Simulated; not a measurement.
**Two runs on Mo2N**

System: Mo2N (R-3m, 3 atoms in the cell).
Method of run A: DFT r2SCAN, scalar-relativistic, plane waves, PAW, no spin polarisation.

The structure derives from a Materials Project entry. Text and figures count atoms from 1; the logs count them from 0 in places.

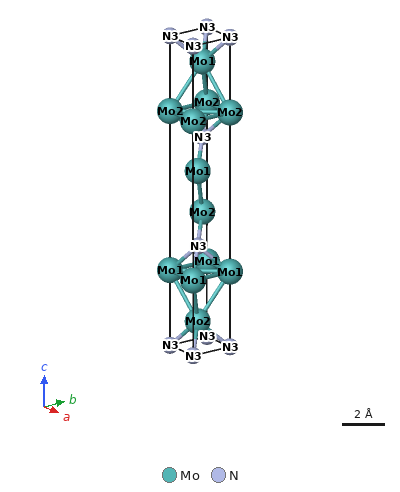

**Figure 1.** The starting structure (ball-and-stick view of the cell 3 times as large as that of the calculation, set on its symmetry axes, seen slightly off an axis; atoms are numbered from 1 in the order of the input). An atom can appear more than once, as a periodic image. Near neighbours in the periodic cell (some may lie outside the picture): Mo has 9 Mo at 2.83 to 2.88 Å and 3 N at 2.15 Å; N has 6 Mo at 2.15 Å.

### The input, run A
```yaml
crystal:
  lattice:
    - [1.4407811828, 0.8318354038, 5.0020960731]
    - [-1.4407811828, 0.8318354038, 5.0020960731]
    - [0.0, -1.6636708075, 5.0020960731]
  atoms:
    - { symbol: Mo, position: [0.24289148, 0.24289148, 0.24289148] }
    - { symbol: Mo, position: [0.75710852, 0.75710852, 0.75710852] }
    - { symbol: "N", position: [0.0, 0.0, 0.0] }
basis:
  ecutwfc: 500
kpoints:
  mp_grid: { grid: [18, 18, 18] }
hamiltonian:
  xc: r2scan
scf:
  occupations: { method: gaussian, width: 0.1 }
output:
  forces: true
  stress: true
  eigenvalues: true
relax:
  adjacent_minimum: "off"
  f_tol: 0.01
  max_steps: 60
  cell: { stress_tol: 0.05 }
```

Launched with:
```bash
dft run input.yaml --threads 1 --pin off --max-ram 2560MiB --backend cpu --events-out ev --progress --plain --runs-dir out
```

Hardware: 1 thread of Arm Neoverse V1, 24 GiB of memory available, shared host.

### Output, shortened to warnings, some set-up lines, iterations and results (run A)
```
Basis set: ecut = 500 eV, 895 PW (Γ), FFT grids on a1−a3, a2−a3, a3, exchange–correlation on 96×96×160 points (64 copies of the dense FFT grid, shifted against one another)
Symmetry: 12 space group operations
k-points: 580 of 5832
Initial density: superposition of atomic densities (neutral atoms: chi_scale 0, normalization atom), corrected by the library's trained network
[...]
SCF iter   1: F=—  HF=-10320.850110 eV  |F-HF|=—  |Δ(HF+E_count)|=         —  Δρ=1.39e-2  dr2=4.74e-2  dr2_τ=1.20e-1  ethr=1.77e-3  ⟨swp⟩=5.3  Hψ=53996  notcnv=0
SCF iter   2: F=—  HF=-10320.917220 eV  |F-HF|=—  |Δ(HF+E_count)|=   6.71e-2  Δρ=8.49e-3  dr2=1.61e-2  dr2_τ=1.29e-3  ethr=1.44e-4  ⟨swp⟩=2.1  Hψ=23554  notcnv=0  defer=111
SCF iter   3: F=—  HF=-10320.921524 eV  |F-HF|=—  |Δ(HF+E_count)|=   4.30e-3  Δρ=3.30e-3  dr2=5.18e-3  dr2_τ=9.12e-4  ethr=4.87e-5  ⟨swp⟩=2.0  Hψ=17035  notcnv=0  defer=111
SCF iter   4: F=—  HF=-10320.921524 eV  |F-HF|=—  |Δ(HF+E_count)|=   3.61e-8  Δρ=8.62e-4  dr2=5.72e-4  dr2_τ=1.68e-5  ethr=1.57e-5  ⟨swp⟩=2.4  Hψ=15919  notcnv=0  defer=111
SCF iter   5: F=—  HF=-10320.921480 eV  |F-HF|=—  |Δ(HF+E_count)|=   4.47e-5  Δρ=2.77e-4  dr2=2.91e-5  dr2_τ=1.68e-6  ethr=1.73e-6  ⟨swp⟩=2.0  Hψ=16034  notcnv=0  defer=111
[... 30 lines ...]
SCF iter   2: F=—  HF=-10320.921882 eV  |F-HF|=—  |Δ(HF+E_count)|=   3.05e-7  Δρ=5.83e-6  dr2=1.55e-9  dr2_τ=1.46e-9  ethr=2.78e-11  ⟨swp⟩=2.3  Hψ=21721  notcnv=0
SCF iter   3: F=—  HF=-10320.921882 eV  |F-HF|=—  |Δ(HF+E_count)|=   1.90e-9  Δρ=1.67e-6  dr2=2.52e-10  dr2_τ=1.75e-10  ethr=4.70e-12  ⟨swp⟩=3.0  Hψ=20831  notcnv=0
SCF iter   4: F=-10320.921882 eV  HF=-10320.921882 eV  |F-HF|=3.64e-12  |Δ(HF+E_count)|=  1.76e-10  Δρ=2.08e-7  dr2=1.25e-11  dr2_τ=1.15e-12  ethr=1.00e-12  ⟨swp⟩=4.4  …
SCF 5 converged in 4 iterations: F = -10320.921882 eV  dr2 = 1.25e-11
relax step   5: F+E_penalty+E_count = -10320.92188230 eV  Δ(F+E_penalty+E_count) = +6.386e-5 eV  max|allowed force component| = 7.014e-4 eV/Å  Δτ_max = 0.0000 Å  P = -0.005 …
basis re-selected at this cell: Δ(F+E_penalty+E_count) = +6.386e-5 eV, ΔP = -0.000 GPa vs the last step (what re-selecting the basis moved, of the pressure what is left beyond the Pulay correction that the steps carried, after the strain that the cell walked since its last selection, with what the …
SCF converged after 4 iterations
Free energy (F): -10320.921882 eV
Harris-Foulkes:  -10320.921882 eV  (|F-HF|=3.64e-12)
Internal energy: -10320.913256 eV  (E = F + TS)
E sigma→0 (E₀):  -10320.917569 eV
Entropy (-TS):   -0.008627 eV (-2.876 meV/atom)
Fermi energy:    20.785601 eV
--- Per-component energies (eV) ---
  E_band       = -102.693050
  E_kinetic    = 1013.487552
  E_local      = -1665.077663  (includes V_loc(G=0)·N_el)
  E_nonlocal   = 329.218955
  E_hartree    = 543.328057
  E_xc         = -417.367077
  E_vxc        = -597.516789  (∫ρ·V_xc dr)
  E_paw        = -6562.869672  (= ΣΔE_a)
  E_vpaw       = -307.921461  (= ΣTr[D̂ρ^β])
  E_aug_tail   = 0.000021  (compensation charges beyond the density's cutoff)
  E_vtau       = 38.460187  (kinetic-family band-sum trace: ∫τ·v_τ [+ j·A + Jᵃ·Aᵃ] dr)
  E_ewald      = -3561.161457
  E_core_change = -0.471972  (= ΣΔE_core)
  E_smearing   = -0.008627  (= −TS)
  E_closure    = 0.000000  (closes the sum)
  Σ components = -10320.921882   (vs F -10320.921882, Δ=0.00e0)
--- Forces (eV/Å), atoms counted from 1 ---
  atom   1  Mo     0.00000000     0.00000000     0.00070136
  atom   2  Mo     0.00000000    -0.00000000    -0.00070136
  atom   3  N      0.00000000    -0.00000000    -0.00000000
  max |Σ_I F_I| component: 1.08e-19 eV/Å
--- Stress (GPa, compression-positive) ---
       -0.006574       0.000000      -0.000000
        0.000000      -0.006574       0.000000
       -0.000000       0.000000      -0.000914
  P = ⅓ Tr σ = -0.0047 GPa (-0.047 kbar)
--- Relaxed structure (4 steps of the walk, 3 accepted, 1 SCFs on fresh bases) ---
  F+E_penalty+E_count = -10320.92188230 eV   max|allowed force component| = 7.014e-4 eV/Å   (the final SCF, on the basis selected at the relaxed cell)
  cell:  # Å, volume = 35.8642 Å³
    - [1.4402851958950311, 0.831549045576458, 4.99083400217132]
    - [-1.4402851958950311, 0.831549045576458, 4.99083400217132]
    - [2.592705040217403e-34, -1.6630980911030282, 4.990834002179632]
  atoms:
[...]
```

For run B the input was changed thus:
```diff
+  dispersion: rvv10
```

How does run B compare with run A?

The total energies belong to different models, so their difference says nothing on which is more stable or more accurate. The volume per atom goes from 11.95 to 11.88 Å³. The SCF takes 32 iterations over all geometry steps against 30.

### Output, shortened to warnings, some set-up lines, iterations and results (run B)
```
Basis set: ecut = 500 eV, 895 PW (Γ), FFT grids on a1−a3, a2−a3, a3, exchange–correlation on 96×96×180 points (64 copies of the dense FFT grid, shifted against one another)
Symmetry: 12 space group operations
k-points: 580 of 5832
Initial density: superposition of atomic densities (neutral atoms: chi_scale 0, normalization atom), corrected by the library's trained network
[...]
SCF iter   1: F=—  HF=-10317.807744 eV  |F-HF|=—  |Δ(HF+E_count)|=         —  Δρ=1.47e-2  dr2=5.68e-2  dr2_τ=1.17e-1  ethr=1.77e-3  ⟨swp⟩=5.3  Hψ=54082  notcnv=0
SCF iter   2: F=—  HF=-10317.871684 eV  |F-HF|=—  |Δ(HF+E_count)|=   6.39e-2  Δρ=8.64e-3  dr2=1.77e-2  dr2_τ=1.44e-3  ethr=1.72e-4  ⟨swp⟩=2.1  Hψ=23302  notcnv=0  defer=127
SCF iter   3: F=—  HF=-10317.875076 eV  |F-HF|=—  |Δ(HF+E_count)|=   3.39e-3  Δρ=3.31e-3  dr2=5.17e-3  dr2_τ=9.09e-4  ethr=5.36e-5  ⟨swp⟩=2.4  Hψ=18231  notcnv=0  defer=127
SCF iter   4: F=—  HF=-10317.875071 eV  |F-HF|=—  |Δ(HF+E_count)|=   5.47e-6  Δρ=8.66e-4  dr2=5.80e-4  dr2_τ=1.62e-5  ethr=1.57e-5  ⟨swp⟩=2.3  Hψ=16044  notcnv=0  defer=127
SCF iter   5: F=—  HF=-10317.875026 eV  |F-HF|=—  |Δ(HF+E_count)|=   4.46e-5  Δρ=2.81e-4  dr2=2.99e-5  dr2_τ=1.72e-6  ethr=1.76e-6  ⟨swp⟩=2.0  Hψ=15939  notcnv=0  defer=127
[... 32 lines ...]
SCF iter   3: F=—  HF=-10317.878032 eV  |F-HF|=—  |Δ(HF+E_count)|=   4.69e-8  Δρ=4.47e-6  dr2=2.87e-9  dr2_τ=1.18e-9  ethr=5.98e-11  ⟨swp⟩=2.1  Hψ=16872  notcnv=0
SCF iter   4: F=—  HF=-10317.878032 eV  |F-HF|=—  |Δ(HF+E_count)|=   2.50e-9  Δρ=7.56e-7  dr2=2.08e-10  dr2_τ=1.97e-11  ethr=8.70e-12  ⟨swp⟩=2.0  Hψ=16797  notcnv=0
SCF iter   5: F=-10317.878032 eV  HF=-10317.878032 eV  |F-HF|=1.82e-12  |Δ(HF+E_count)|=  9.28e-11  Δρ=1.24e-7  dr2=5.04e-12  dr2_τ=9.22e-13  ethr=1.00e-12  ⟨swp⟩=6.0  …
SCF 5 converged in 5 iterations: F = -10317.878032 eV  dr2 = 5.04e-12
relax step   5: F+E_penalty+E_count = -10317.87803152 eV  Δ(F+E_penalty+E_count) = +1.920e-4 eV  max|allowed force component| = 1.935e-3 eV/Å  Δτ_max = 0.0000 Å  P = -0.005 …
basis re-selected at this cell: Δ(F+E_penalty+E_count) = +1.920e-4 eV, ΔP = -0.002 GPa vs the last step (what re-selecting the basis moved, of the pressure what is left beyond the Pulay correction that the steps carried, after the strain that the cell walked since its last selection, with what the …
SCF converged after 5 iterations
Free energy (F): -10317.878032 eV
Harris-Foulkes:  -10317.878032 eV  (|F-HF|=1.82e-12)
Internal energy: -10317.869470 eV  (E = F + TS)
E sigma→0 (E₀):  -10317.873751 eV
Entropy (-TS):   -0.008562 eV (-2.854 meV/atom)
Fermi energy:    20.918987 eV
--- Per-component energies (eV) ---
  E_band       = -98.452569
  E_kinetic    = 1013.876777
  E_local      = -1654.443434  (includes V_loc(G=0)·N_el)
  E_nonlocal   = 329.014806
  E_hartree    = 539.991735
  E_xc         = -414.531087
  E_vxc        = -597.511046  (∫ρ·V_xc dr)
  E_paw        = -6562.799799  (= ΣΔE_a)
  E_vpaw       = -307.848120  (= ΣTr[D̂ρ^β])
  E_aug_tail   = 0.000012  (compensation charges beyond the density's cutoff)
  E_vtau       = 38.474943  (kinetic-family band-sum trace: ∫τ·v_τ [+ j·A + Jᵃ·Aᵃ] dr)
  E_ewald      = -3568.506508
  E_core_change = -0.471972  (= ΣΔE_core)
  E_smearing   = -0.008562  (= −TS)
  E_closure    = 0.000000  (closes the sum)
  Σ components = -10317.878032   (vs F -10317.878032, Δ=0.00e0)
--- Forces (eV/Å), atoms counted from 1 ---
  atom   1  Mo     0.00000000     0.00000000     0.00193548
  atom   2  Mo    -0.00000000    -0.00000000    -0.00193548
  atom   3  N      0.00000000    -0.00000000    -0.00000000
  max |Σ_I F_I| component: 2.31e-18 eV/Å
--- Stress (GPa, compression-positive) ---
       -0.010418       0.000000      -0.000000
        0.000000      -0.010418       0.000000
       -0.000000       0.000000       0.006000
  P = ⅓ Tr σ = -0.0049 GPa (-0.049 kbar)
--- Relaxed structure (4 steps of the walk, 3 accepted, 1 SCFs on fresh bases) ---
  F+E_penalty+E_count = -10317.87803152 eV   max|allowed force component| = 1.935e-3 eV/Å   (the final SCF, on the basis selected at the relaxed cell)
  cell:  # Å, volume = 35.6494 Å³
    - [1.437306487082306, 0.8298292872415626, 4.981534847519337]
    - [-1.437306487082306, 0.8298292872415626, 4.981534847519337]
    - [-3.0436545314365393e-34, -1.6596585744333303, 4.981534847527633]
  atoms:
[...]
```

### The two runs side by side

```tsv
quantity	run A	run B
outcome	converged	converged
free energy per atom (eV)	−3440.3073	−3439.2927
energy per atom, smearing taken to zero (eV)	−3440.3059	−3439.2913
gap on the mesh (eV)	0.00	0.00
pressure (GPa)	0.00	0.00
volume per atom (Å³)	11.95	11.88
largest force (eV/Å)	0.001	0.002
SCF iterations	30	32
irreducible k-points	580	580
wall time (shared host)	4.2 min	4.6 min
```

For both runs: The cell holds an odd number of electrons but the run has no spin polarisation.
